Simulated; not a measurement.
A point defect in Al2GaN3. A set of calculations on one system.

Supercell: a = 6.26 Å, b = 8.28 Å, c = 10.59 Å, α = 73.79°, β = 81.50°, γ = 79.10°.

All numbers below come from DFT PBE, scalar-relativistic, plane waves, PAW.

Core electrons are frozen (PAW), so the maps are meaningful between the atoms, not at the nuclei.

### 1. The defect

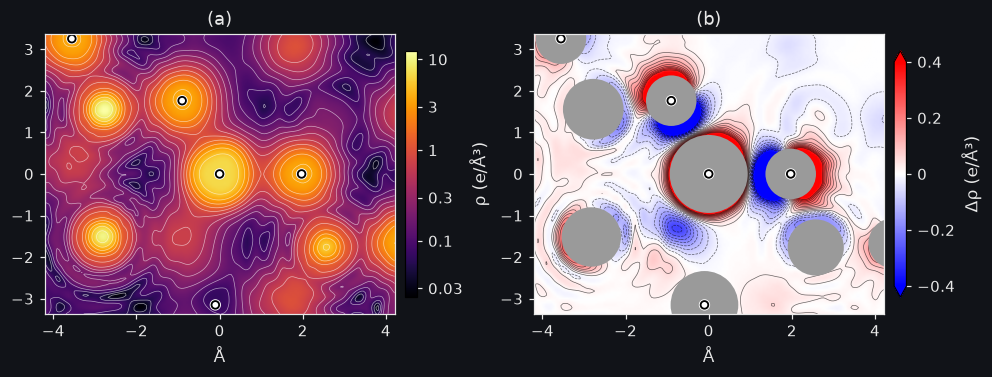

A point defect in Al2GaN3, in a 48-site supercell (relaxed): (a) valence pseudo-density and (b) its difference from the perfect crystal, on a plane through the defect site (centre) and two of its neighbours; periodic copies of the defect may show near the edges. Circles mark nuclei; grey discs cover the cores in (b).

Host space group Cm; k mesh 2×2×1, Gaussian smearing of 0.05 eV; spin-polarised. The host cell comes from a database of computed structures, not from a measurement. Periodic copies of the defect are only 6.3 Å apart, so its states may overlap. The defect started at one place with small seeded moments; other sites and spin states weren't tried.

Which defect is it: a nitrogen vacancy, Re on an aluminium site or interstitial Li?

Answer. Re on an aluminium site: the site holds an atom whose density differs from that of its host twins. Counted by group (filled d shells left out), the cell holds 4 valence electrons more than the perfect one, and no moment.

### 2. States near the Fermi level

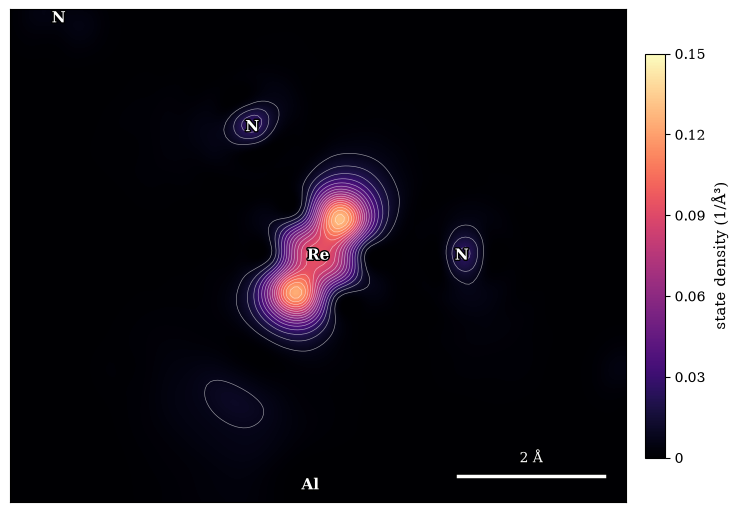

Re on an aluminium site in Al2GaN3 (48-site supercell, relaxed). Density of the Kohn–Sham states between −0.54 and −0.21 eV from the Fermi level (set midway between the highest filled and lowest empty level), scaled to one electron: a map on a plane through the defect site (centre) and two of its neighbours; periodic copies of the defect may show near the edges.

Is this a localised defect state, and where does it sit?

Answer. The summed density of these states is localised: about 90 % of it stands above the even share that like atoms far from the site hold, and about 75 % lies on the four atoms within 2.0 Å of the site, out of 48. The largest shares are on the Re atom at the site (55 %), three N atoms 2.0 Å from the site (20 % together) and one N atom 2.2 Å from the site (under 10 %).
- Shares are sums over atomic cells sized by the Bader volumes.
- Projected on a minimal set of atomic orbitals, a measure other than the cells, its character is Re 5d (70 %) and N 2p (20 %).
- The window holds 4 spin-orbitals, filled.
- The perfect supercell's gap on this k mesh is 3.3 eV (semilocal functionals narrow gaps, and a coarse mesh can miss the band edges).

### 3. Changing the charge

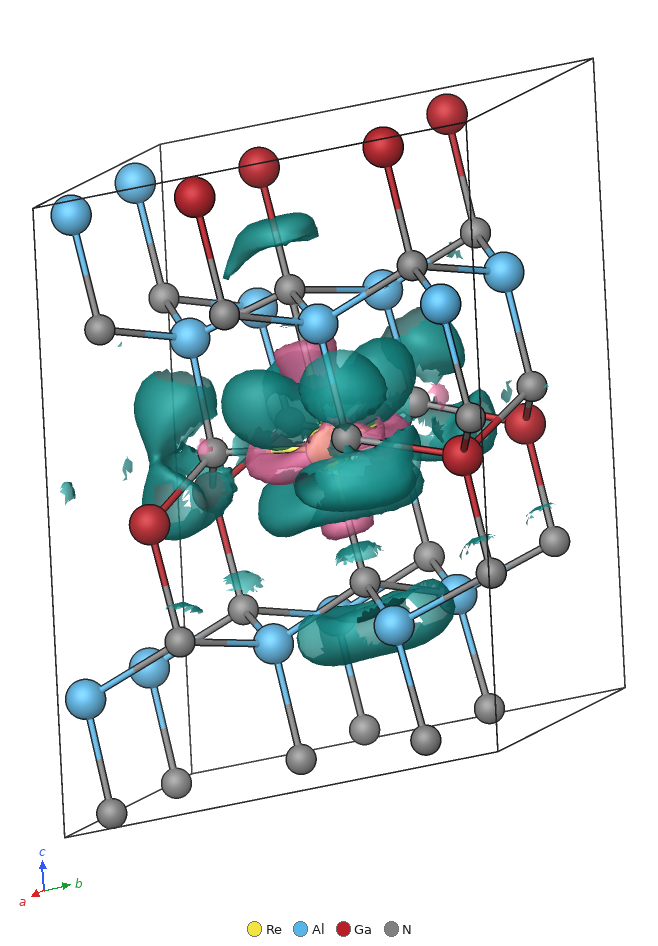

Re on an aluminium site in Al2GaN3 (48-site supercell, charge +1 at the neutral defect's positions). Change of density from the neutral defect, for each electron removed, positive where density is lost: teal surfaces at +0.008 and pink ones at −0.008 1/Å³, in the supercell (defect at the centre) seen slightly off an axis (the regions close to the nuclei are left out). Cores are masked to 0.9 Å (Re), 0.8 Å (Al), 0.8 Å (Ga) and 0.6 Å (N).

Host space group Cm; k mesh 2×2×1, Gaussian smearing of 0.05 eV; spin-polarised; the charge is compensated by a uniform background, with no correction for the cell's size. The Re atom has relaxed 0.4 Å away from where it was put; distances are from its end position. The host cell comes from a database of computed structures, not from a measurement. Periodic copies of the defect are only 6.3 Å apart, so its states may overlap. The defect started at one place with small seeded moments; other sites and spin states weren't tried.

Where does the charge come from or go?

Answer. The map is the change of the whole density, so it holds the host's screening as well as the carrier: about 35 % of it stands above the even share that like atoms far from the site hold, and about 35 % lies on the four atoms within 2.0 Å of the site, out of 48. The largest shares are on the Re atom at the site (15 %), one N atom 2.2 Å from the site (under 10 %) and three N atoms 2.0 Å from the site (15 % together). Shares are sums over atomic cells sized by the Bader volumes. The moment goes from 0.0 to 1.0 μB. The moment changes by about one μB, so the electron removed is of one spin; this alone doesn't say whether it belongs to the defect or to a host band.

Timing: 5 timed runs behind this (inputs of 48 atoms) took 12 s to 5.3 min of wall time each (median 5.1 min), on 4 threads of Arm Neoverse N1. Launch command: `dft run input.yaml --threads 4 --pin off --max-ram 10240MiB --backend cpu --events-out ev --progress --plain --runs-dir out`. The machines were shared, so the times are rough. The program was a development build.
